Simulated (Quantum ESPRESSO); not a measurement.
Single-point calculation of Hf (part 2 of 2)

The same run, continued: Hf (P6₃/mmc, 2 atoms in the cell); Kohn-Sham DFT of a periodic cell, r2SCAN, SG15 PBE 1.2, no spin polarisation (Quantum ESPRESSO 7.5); cutoff 884.37 eV, 6×6×3 k-mesh, fermi-dirac of 0.05 eV. The structure derives from an entry of the Crystallography Open Database. The volume is scaled by 0.94.

Geometry of the input (Å; fractional positions):
```
3.1314  0.0000  0.0000
-1.5657  2.7119  0.0000
0.0000  0.0000  4.9546
Hf 0.6667  0.3333  0.7500
Hf 0.3333  0.6667  0.2500
```

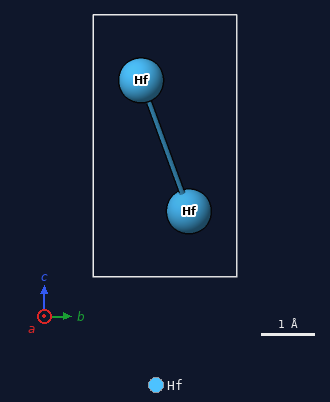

The structure as given in the input (ball-and-stick view of the cell of the calculation, along the a axis). An atom can appear more than once, as a periodic image.

**Output, continued**
```
   -38.6959 -38.6645  -7.1377  -6.9587  -6.7128  -6.6576  -6.5328  -6.4920
    14.2010  14.2093  14.2218  14.2292  14.2351  14.2513  14.2580  14.2674
    14.2783  14.2883  14.2998  14.3054  14.3090  14.3116  20.6917  22.4326
    23.8933  24.5080  25.5999  26.1476  27.0266  28.2256  29.8425  30.0913
    31.0946  32.4166  36.7731  39.2692

          k = 0.1667 0.4811 0.0000 (  2502 PWs)   bands (ev):

   -38.6778 -38.6466  -7.1058  -6.9645  -6.9637  -6.7815  -6.6311  -6.5756
    14.1980  14.1987  14.2154  14.2293  14.2356  14.2578  14.2617  14.2768
    14.2799  14.2838  14.2901  14.3032  14.3250  14.3287  22.0057  22.9556
    23.0292  24.0616  25.7058  26.2891  26.9648  30.0798  31.0754  31.6416
    32.4420  33.9585  34.8838  35.5354

          k = 0.1667 0.4811 0.2107 (  2503 PWs)   bands (ev):

   -38.6700 -38.6544  -7.2122  -7.1318  -6.8171  -6.7028  -6.6225  -6.5255
    14.2038  14.2125  14.2241  14.2310  14.2380  14.2501  14.2607  14.2697
    14.2739  14.2780  14.2839  14.2924  14.3271  14.3287  21.9304  22.6549
    23.7623  24.5293  25.3857  25.7488  27.2908  29.0058  30.5198  32.0454
    32.3786  32.9284  35.4066  36.6729

          k = 0.1667 0.4811-0.2107 (  2503 PWs)   bands (ev):

   -38.6700 -38.6544  -7.2122  -7.1318  -6.8171  -6.7028  -6.6225  -6.5255
    14.2038  14.2125  14.2241  14.2310  14.2380  14.2501  14.2607  14.2697
    14.2739  14.2780  14.2839  14.2924  14.3271  14.3287  21.9304  22.6549
    23.7623  24.5293  25.3857  25.7488  27.2908  29.0058  30.5198  32.0454
    32.3786  32.9284  35.4066  36.6729

          k = 0.1667-0.4811 0.0000 (  2502 PWs)   bands (ev):

   -38.6778 -38.6466  -7.1058  -6.9645  -6.9637  -6.7815  -6.6311  -6.5756
    14.1980  14.1987  14.2154  14.2293  14.2356  14.2578  14.2617  14.2768
    14.2799  14.2838  14.2901  14.3032  14.3250  14.3287  22.0057  22.9556
    23.0292  24.0616  25.7058  26.2891  26.9648  30.0798  31.0754  31.6416
    32.4420  33.9585  34.8838  35.5354

          k = 0.1667-0.4811 0.2107 (  2503 PWs)   bands (ev):

   -38.6700 -38.6544  -7.2122  -7.1318  -6.8171  -6.7028  -6.6225  -6.5255
    14.2038  14.2125  14.2241  14.2310  14.2380  14.2501  14.2607  14.2697
    14.2739  14.2780  14.2839  14.2924  14.3271  14.3287  21.9304  22.6549
    23.7623  24.5293  25.3857  25.7488  27.2908  29.0058  30.5198  32.0454
    32.3786  32.9284  35.4066  36.6729

          k = 0.1667-0.4811-0.2107 (  2503 PWs)   bands (ev):

   -38.6700 -38.6544  -7.2122  -7.1318  -6.8171  -6.7028  -6.6225  -6.5255
    14.2038  14.2125  14.2241  14.2310  14.2380  14.2501  14.2607  14.2697
    14.2739  14.2780  14.2839  14.2924  14.3271  14.3287  21.9304  22.6549
    23.7623  24.5293  25.3857  25.7488  27.2908  29.0058  30.5198  32.0454
    32.3786  32.9284  35.4066  36.6729

          k = 0.1667-0.2887 0.0000 (  2509 PWs)   bands (ev):

   -38.7116 -38.6487  -7.1674  -6.8654  -6.8510  -6.6241  -6.4940  -6.4863
    14.2009  14.2124  14.2162  14.2167  14.2505  14.2611  14.2671  14.2710
    14.2738  14.2822  14.2910  14.2995  14.3130  14.3141  19.9926  23.2324
    23.8228  24.1518  26.1352  26.1434  27.1460  28.4959  29.0933  30.0356
    31.5861  34.9594  35.2274  38.3396

          k = 0.1667-0.2887 0.2107 (  2527 PWs)   bands (ev):

   -38.6959 -38.6645  -7.1377  -6.9587  -6.7128  -6.6576  -6.5328  -6.4920
    14.2010  14.2093  14.2218  14.2292  14.2351  14.2513  14.2580  14.2674
    14.2783  14.2883  14.2998  14.3054  14.3090  14.3116  20.6917  22.4326
    23.8933  24.5080  25.5999  26.1476  27.0266  28.2256  29.8425  30.0913
    31.0946  32.4166  36.7731  39.2692

          k = 0.1667-0.2887-0.2107 (  2527 PWs)   bands (ev):

   -38.6959 -38.6645  -7.1377  -6.9587  -6.7128  -6.6576  -6.5328  -6.4920
    14.2010  14.2093  14.2218  14.2292  14.2351  14.2513  14.2580  14.2674
    14.2783  14.2883  14.2998  14.3054  14.3090  14.3116  20.6917  22.4326
    23.8933  24.5080  25.5999  26.1476  27.0266  28.2256  29.8425  30.0913
    31.0946  32.4166  36.7731  39.2692

          k = 0.1667-0.0962 0.0000 (  2517 PWs)   bands (ev):

   -38.7397 -38.6565  -7.3099  -6.6894  -6.5760  -6.5487  -6.4176  -6.3983
    14.1909  14.2211  14.2266  14.2286  14.2421  14.2578  14.2599  14.2614
    14.2681  14.2744  14.2745  14.2827  14.3373  14.3420  18.4694  22.1660
    24.9400  25.2279  26.6352  27.3395  27.3492  27.4117  27.8268  28.1952
    31.4349  32.8062  35.4311  39.2839

          k = 0.1667-0.0962 0.2107 (  2529 PWs)   bands (ev):

   -38.7190 -38.6774  -7.1315  -6.7576  -6.6151  -6.5320  -6.4790  -6.4432
    14.1984  14.2072  14.2144  14.2217  14.2300  14.2365  14.2639  14.2724
    14.2765  14.2819  14.2903  14.2969  14.3381  14.3396  19.4247  21.4948
    24.3732  25.3985  25.8654  26.6033  26.8279  27.3860  29.2205  29.3833
    31.0361  31.5096  37.5306  38.5934

          k = 0.1667-0.0962-0.2107 (  2529 PWs)   bands (ev):

   -38.7190 -38.6774  -7.1315  -6.7576  -6.6151  -6.5320  -6.4790  -6.4432
    14.1984  14.2072  14.2144  14.2217  14.2300  14.2365  14.2639  14.2724
    14.2765  14.2819  14.2903  14.2969  14.3381  14.3396  19.4247  21.4948
    24.3732  25.3985  25.8654  26.6033  26.8279  27.3860  29.2205  29.3833
    31.0361  31.5096  37.5306  38.5935

          k = 0.3333 0.1925 0.0000 (  2507 PWs)   bands (ev):

   -38.7013 -38.6470  -7.1101  -7.0262  -6.8690  -6.6777  -6.5293  -6.4503
    14.1878  14.2037  14.2203  14.2405  14.2443  14.2568  14.2618  14.2656
    14.2812  14.2837  14.2985  14.3021  14.3089  14.3232  20.5079  22.7612
    23.3829  24.4804  26.3797  26.4645  26.5305  29.6492  29.6866  30.2353
    31.9528  34.6725  35.6403  36.9061

          k = 0.3333 0.1925 0.2107 (  2515 PWs)   bands (ev):

   -38.6878 -38.6606  -7.1896  -7.0477  -6.7522  -6.6217  -6.5419  -6.5080
    14.1927  14.2177  14.2228  14.2248  14.2378  14.2519  14.2590  14.2671
    14.2792  14.2850  14.3012  14.3084  14.3123  14.3134  20.9480  22.2346
    23.7141  24.6078  25.7945  26.4454  27.1686  28.8957  30.0748  30.2462
    31.2790  32.2874  36.0335  38.8666

          k = 0.3333 0.1925-0.2107 (  2515 PWs)   bands (ev):

   -38.6878 -38.6606  -7.1896  -7.0477  -6.7522  -6.6217  -6.5419  -6.5080
    14.1927  14.2176  14.2228  14.2248  14.2378  14.2519  14.2590  14.2671
    14.2792  14.2850  14.3012  14.3084  14.3123  14.3134  20.9480  22.2346
    23.7141  24.6078  25.7945  26.4454  27.1686  28.8957  30.0748  30.2462
    31.2790  32.2874  36.0335  38.8665

          k = 0.3333 0.3849 0.0000 (  2502 PWs)   bands (ev):

   -38.6778 -38.6466  -7.1058  -6.9645  -6.9637  -6.7815  -6.6311  -6.5756
    14.1980  14.1987  14.2154  14.2293  14.2356  14.2578  14.2617  14.2768
    14.2799  14.2838  14.2901  14.3032  14.3250  14.3287  22.0057  22.9556
    23.0292  24.0616  25.7058  26.2891  26.9648  30.0798  31.0754  31.6416
    32.4420  33.9585  34.8838  35.5354

          k = 0.3333 0.3849 0.2107 (  2503 PWs)   bands (ev):

   -38.6700 -38.6544  -7.2122  -7.1318  -6.8171  -6.7028  -6.6225  -6.5255
    14.2038  14.2125  14.2241  14.2310  14.2380  14.2501  14.2607  14.2697
    14.2739  14.2780  14.2839  14.2924  14.3271  14.3287  21.9304  22.6549
    23.7623  24.5293  25.3857  25.7488  27.2908  29.0058  30.5198  32.0454
    32.3786  32.9284  35.4066  36.6729

          k = 0.3333 0.3849-0.2107 (  2503 PWs)   bands (ev):

   -38.6700 -38.6544  -7.2122  -7.1318  -6.8171  -6.7028  -6.6225  -6.5255
    14.2038  14.2125  14.2241  14.2310  14.2380  14.2501  14.2607  14.2697
    14.2739  14.2780  14.2839  14.2924  14.3271  14.3287  21.9304  22.6549
    23.7623  24.5293  25.3857  25.7488  27.2908  29.0058  30.5198  32.0454
    32.3786  32.9284  35.4066  36.6729

          k = 0.3333 0.5774 0.0000 (  2496 PWs)   bands (ev):

   -38.6562 -38.6562  -7.0659  -6.9148  -6.9148  -6.7862  -6.7861  -6.7394
    14.1934  14.2199  14.2199  14.2261  14.2340  14.2340  14.2673  14.2738
    14.2738  14.2874  14.2874  14.2907  14.3374  14.3374  22.8670  23.3622
    23.3622  23.6936  25.6640  25.6640  27.5536  30.8279  30.8279  31.3502
    32.0010  32.0010  33.8562  38.8029

          k = 0.3333 0.5774 0.2107 (  2520 PWs)   bands (ev):

   -38.6562 -38.6561  -7.1165  -7.1165  -6.9861  -6.8229  -6.5753  -6.5753
    14.2085  14.2264  14.2264  14.2394  14.2441  14.2441  14.2477  14.2683
    14.2683  14.2738  14.2738  14.2743  14.3369  14.3369  23.3398  23.4494
    23.4494  23.7435  25.1665  25.1665  27.5767  29.0033  30.8296  30.8296
    33.4381  33.4382  36.2251  36.9222

          k = 0.3333 0.5774-0.2107 (  2520 PWs)   bands (ev):

   -38.6562 -38.6561  -7.1165  -7.1165  -6.9861  -6.8229  -6.5753  -6.5753
    14.2085  14.2264  14.2264  14.2394  14.2441  14.2441  14.2477  14.2683
    14.2683  14.2738  14.2738  14.2743  14.3369  14.3369  23.3398  23.4494
    23.4494  23.7435  25.1665  25.1665  27.5767  29.0033  30.8296  30.8296
    33.4381  33.4382  36.2251  36.9222

          k = 0.3333-0.3849 0.0000 (  2502 PWs)   bands (ev):

   -38.6778 -38.6466  -7.1058  -6.9645  -6.9637  -6.7815  -6.6311  -6.5756
    14.1980  14.1987  14.2154  14.2293  14.2356  14.2578  14.2617  14.2768
    14.2799  14.2838  14.2901  14.3032  14.3250  14.3287  22.0057  22.9556
    23.0292  24.0616  25.7058  26.2891  26.9648  30.0798  31.0754  31.6416
    32.4420  33.9585  34.8838  35.5354

          k = 0.3333-0.3849 0.2107 (  2503 PWs)   bands (ev):

   -38.6700 -38.6544  -7.2122  -7.1318  -6.8171  -6.7028  -6.6225  -6.5255
    14.2038  14.2125  14.2241  14.2310  14.2380  14.2501  14.2607  14.2697
    14.2739  14.2780  14.2839  14.2924  14.3271  14.3287  21.9304  22.6549
    23.7623  24.5293  25.3857  25.7488  27.2908  29.0058  30.5198  32.0454
    32.3786  32.9284  35.4066  36.6729

          k = 0.3333-0.3849-0.2107 (  2503 PWs)   bands (ev):

   -38.6700 -38.6544  -7.2122  -7.1318  -6.8171  -6.7028  -6.6225  -6.5255
    14.2038  14.2125  14.2241  14.2310  14.2380  14.2501  14.2607  14.2697
    14.2739  14.2780  14.2839  14.2924  14.3271  14.3287  21.9304  22.6549
    23.7623  24.5293  25.3857  25.7488  27.2908  29.0058  30.5198  32.0454
    32.3786  32.9284  35.4066  36.6729

          k = 0.3333-0.1925 0.0000 (  2507 PWs)   bands (ev):

   -38.7013 -38.6470  -7.1101  -7.0262  -6.8690  -6.6777  -6.5293  -6.4503
    14.1878  14.2037  14.2203  14.2405  14.2443  14.2568  14.2618  14.2656
    14.2812  14.2837  14.2985  14.3021  14.3089  14.3232  20.5079  22.7612
    23.3829  24.4804  26.3797  26.4645  26.5305  29.6492  29.6866  30.2353
    31.9528  34.6725  35.6403  36.9061

          k = 0.3333-0.1925 0.2107 (  2515 PWs)   bands (ev):

   -38.6878 -38.6606  -7.1896  -7.0477  -6.7522  -6.6217  -6.5419  -6.5080
    14.1927  14.2176  14.2228  14.2248  14.2378  14.2519  14.2590  14.2671
    14.2792  14.2850  14.3012  14.3084  14.3123  14.3134  20.9480  22.2346
    23.7141  24.6078  25.7945  26.4454  27.1686  28.8957  30.0748  30.2462
    31.2790  32.2874  36.0335  38.8665

          k = 0.3333-0.1925-0.2107 (  2515 PWs)   bands (ev):

   -38.6878 -38.6606  -7.1896  -7.0477  -6.7522  -6.6217  -6.5419  -6.5080
    14.1927  14.2177  14.2228  14.2248  14.2378  14.2519  14.2590  14.2671
    14.2792  14.2850  14.3012  14.3084  14.3123  14.3134  20.9480  22.2346
    23.7141  24.6078  25.7945  26.4454  27.1686  28.8957  30.0748  30.2462
    31.2790  32.2874  36.0335  38.8666

          k = 0.3333 0.0000 0.0000 (  2509 PWs)   bands (ev):

   -38.7116 -38.6487  -7.1674  -6.8654  -6.8510  -6.6241  -6.4940  -6.4863
    14.2009  14.2124  14.2162  14.2167  14.2505  14.2611  14.2671  14.2710
    14.2738  14.2822  14.2910  14.2995  14.3130  14.3141  19.9926  23.2324
    23.8228  24.1518  26.1352  26.1434  27.1460  28.4959  29.0933  30.0356
    31.5861  34.9594  35.2274  38.3396

          k = 0.3333 0.0000 0.2107 (  2527 PWs)   bands (ev):

   -38.6959 -38.6645  -7.1377  -6.9587  -6.7128  -6.6576  -6.5328  -6.4920
    14.2010  14.2093  14.2218  14.2292  14.2351  14.2513  14.2580  14.2674
    14.2783  14.2883  14.2998  14.3054  14.3090  14.3116  20.6917  22.4326
    23.8933  24.5080  25.5999  26.1476  27.0266  28.2256  29.8425  30.0913
    31.0946  32.4166  36.7731  39.2692

          k = 0.3333 0.0000-0.2107 (  2527 PWs)   bands (ev):

   -38.6959 -38.6645  -7.1377  -6.9587  -6.7128  -6.6576  -6.5328  -6.4920
    14.2010  14.2093  14.2218  14.2292  14.2351  14.2513  14.2580  14.2674
    14.2783  14.2883  14.2998  14.3054  14.3090  14.3116  20.6917  22.4326
    23.8933  24.5080  25.5999  26.1476  27.0266  28.2256  29.8425  30.0913
    31.0946  32.4166  36.7731  39.2692

          k =-0.5000-0.2887 0.0000 (  2506 PWs)   bands (ev):

   -38.6776 -38.6467  -7.1929  -7.0190  -6.9607  -6.7260  -6.6343  -6.4780
    14.1817  14.1977  14.2166  14.2306  14.2457  14.2588  14.2634  14.2756
    14.2769  14.2808  14.2921  14.3207  14.3258  14.3285  21.8298  22.2475
    22.7630  24.4623  26.0910  26.2236  27.1247  31.4938  32.0163  32.0922
    32.8647  32.8856  35.0029  35.8481

          k =-0.5000-0.2887 0.2107 (  2496 PWs)   bands (ev):

   -38.6699 -38.6544  -7.2925  -7.1912  -6.7298  -6.6650  -6.5805  -6.5411
    14.1960  14.2051  14.2239  14.2298  14.2347  14.2460  14.2671  14.2705
    14.2791  14.2820  14.2916  14.3037  14.3279  14.3290  21.4144  22.0981
    23.8040  24.1332  26.4391  26.9628  27.0165  29.5429  31.6730  31.9050
    31.9353  32.1389  34.9676  35.7399

          k =-0.5000-0.0962 0.0000 (  2502 PWs)   bands (ev):

   -38.6778 -38.6466  -7.1058  -6.9645  -6.9637  -6.7815  -6.6311  -6.5756
    14.1980  14.1987  14.2154  14.2293  14.2356  14.2578  14.2617  14.2768
    14.2799  14.2838  14.2901  14.3032  14.3250  14.3287  22.0057  22.9556
    23.0292  24.0616  25.7058  26.2891  26.9648  30.0798  31.0754  31.6416
    32.4420  33.9585  34.8838  35.5355

          k =-0.5000-0.0962 0.2107 (  2503 PWs)   bands (ev):

   -38.6700 -38.6544  -7.2122  -7.1318  -6.8171  -6.7028  -6.6225  -6.5255
    14.2038  14.2125  14.2241  14.2310  14.2380  14.2501  14.2607  14.2697
    14.2739  14.2780  14.2839  14.2924  14.3271  14.3287  21.9304  22.6549
    23.7623  24.5293  25.3857  25.7488  27.2908  29.0058  30.5198  32.0454
    32.3786  32.9284  35.4066  36.6729

          k =-0.5000-0.0962-0.2107 (  2503 PWs)   bands (ev):

   -38.6700 -38.6544  -7.2122  -7.1318  -6.8171  -6.7028  -6.6225  -6.5255
    14.2038  14.2125  14.2241  14.2310  14.2380  14.2501  14.2607  14.2697
    14.2739  14.2780  14.2839  14.2924  14.3271  14.3287  21.9304  22.6549
    23.7623  24.5293  25.3857  25.7488  27.2908  29.0058  30.5198  32.0454
    32.3786  32.9284  35.4066  36.6729

          k =-0.5000 0.0962 0.0000 (  2502 PWs)   bands (ev):

   -38.6778 -38.6466  -7.1058  -6.9645  -6.9637  -6.7815  -6.6311  -6.5756
    14.1980  14.1987  14.2154  14.2293  14.2356  14.2578  14.2617  14.2768
    14.2799  14.2838  14.2901  14.3032  14.3250  14.3287  22.0057  22.9556
    23.0292  24.0616  25.7058  26.2891  26.9648  30.0798  31.0754  31.6416
    32.4420  33.9585  34.8838  35.5354

          k =-0.5000 0.0962 0.2107 (  2503 PWs)   bands (ev):

   -38.6700 -38.6544  -7.2122  -7.1318  -6.8171  -6.7028  -6.6225  -6.5255
    14.2038  14.2125  14.2241  14.2310  14.2380  14.2501  14.2607  14.2697
    14.2739  14.2780  14.2839  14.2924  14.3271  14.3287  21.9304  22.6549
    23.7623  24.5293  25.3857  25.7488  27.2908  29.0058  30.5198  32.0454
    32.3786  32.9284  35.4066  36.6729

          k =-0.5000 0.0962-0.2107 (  2503 PWs)   bands (ev):

   -38.6700 -38.6544  -7.2122  -7.1318  -6.8171  -6.7028  -6.6225  -6.5255
    14.2038  14.2125  14.2241  14.2310  14.2380  14.2501  14.2607  14.2697
    14.2739  14.2780  14.2839  14.2924  14.3271  14.3287  21.9304  22.6549
    23.7623  24.5293  25.3857  25.7488  27.2908  29.0058  30.5198  32.0454
    32.3786  32.9284  35.4066  36.6729

          k =-0.5000-0.8660 0.0000 (  2506 PWs)   bands (ev):

   -38.6776 -38.6467  -7.1929  -7.0190  -6.9607  -6.7260  -6.6343  -6.4780
    14.1817  14.1977  14.2166  14.2306  14.2457  14.2588  14.2634  14.2756
    14.2769  14.2808  14.2921  14.3207  14.3258  14.3285  21.8298  22.2475
    22.7630  24.4623  26.0910  26.2236  27.1247  31.4938  32.0163  32.0922
    32.8647  32.8856  35.0029  35.8481

          k =-0.5000-0.8660 0.2107 (  2496 PWs)   bands (ev):

   -38.6699 -38.6544  -7.2925  -7.1912  -6.7298  -6.6650  -6.5805  -6.5411
    14.1960  14.2051  14.2239  14.2298  14.2347  14.2460  14.2671  14.2705
    14.2791  14.2820  14.2916  14.3037  14.3279  14.3290  21.4144  22.0981
    23.8040  24.1332  26.4391  26.9628  27.0165  29.5429  31.6730  31.9050
    31.9353  32.1389  34.9676  35.7399

     the Fermi energy is    25.3351 ev

!    total energy              =    -892.37039240 Ry
     estimated scf accuracy    <          2.6E-10 Ry
     smearing contrib. (-TS)   =      -0.00167958 Ry
     internal energy E=F+TS    =    -892.36871281 Ry

     The total energy is F=E-TS. E is the sum of the following terms:
     one-electron contribution =    -267.47758849 Ry
     hartree contribution      =     198.16477167 Ry
     xc contribution           =     -74.64959655 Ry
     ewald contribution        =    -748.40629944 Ry

     convergence has been achieved in  14 iterations

     Computing stress (Cartesian axis) and pressure

          total   stress  (Ry/bohr**3)                   (kbar)     P=        8.94
   0.00005695  -0.00000000  -0.00000000            8.38       -0.00       -0.00
  -0.00000000   0.00005696  -0.00000000           -0.00        8.38       -0.00
  -0.00000000  -0.00000000   0.00006842           -0.00       -0.00       10.07

=------------------------------------------------------------------------------=
   JOB DONE.
=------------------------------------------------------------------------------=
```

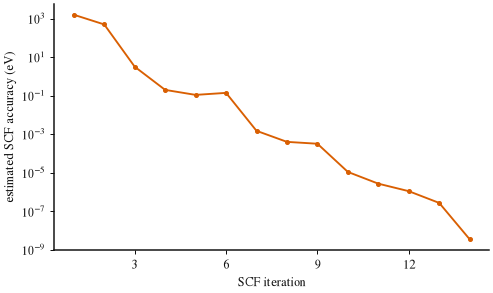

Convergence of the self-consistent field: estimated SCF accuracy against the iteration. The field takes 14 iterations in all.

**Summary**

- outcome: converged
- space group (tolerance 0.01 Å): P6₃/mmc (194)
- electrons treated: 52
- free energy: −12141.3177 eV
- Fermi energy: 25.335 eV
- gap on the k-point mesh: none (metallic)
- pressure: 0.89 GPa
- wall time: 2 min (CPU time 8.1 min)
- peak memory: 0.32 GiB

Further notes kept with the run: potentials made for another functional. Points of doubt noted for this run: coarse mesh; potentials made for another functional. Spin–orbit coupling is left out, which matters for Hf.

Hardware: 4 MPI ranks of Arm Neoverse V2. The host was shared with other jobs.
